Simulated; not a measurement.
System: TiAu.

```
Au Ti
1.0
     4.61704    0.00000    0.00000
     0.00000    2.85972    0.00000
     0.00000    0.00000    4.91705
Au Ti
2 2
Cartesian
  3.4628 1.4299 3.3455
  1.1543 1.4299 1.5715
  3.4628 0.0000 0.9195
  1.1543 0.0000 3.9975
```

Space group Pmma; a structure from a database of computed crystals, not necessarily the ambient phase.

The calculation used Kohn-Sham DFT of a periodic cell, PBEsol, built-in PAW.

**What will maps of the valence pseudo-density and electron localisation function show?**

Ti–Au (2.82 Å): ρ is about 0.28 e/Å³ halfway, with its minimum of 0.24 e/Å³ about 1.2 Å from Ti; the ELF is about 0.30 at the midpoint.
Ti–Au (2.87 Å): ρ is about 0.26 e/Å³ halfway, with its minimum of 0.23 e/Å³ about 1.3 Å from Ti; the ELF is about 0.35 at the midpoint.

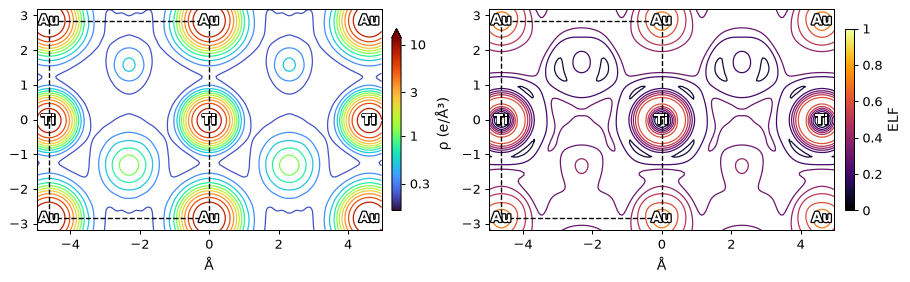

Computed valence pseudo-density and electron localisation function on the (011̄) plane of the conventional cell, in this order. Atoms just off the plane (Au, 0.9 Å away and Ti, 0.9 Å away) can leave unmarked features too.

Time and hardware: the PBEsol cell relaxation behind this (4 atoms in its input) needed 28 s on 2 threads of Intel Xeon Platinum 8259CL (Skylake/Cascade Lake), with a peak memory of 0.53 GiB. The host was shared, so the time is rough. The program was a development build.
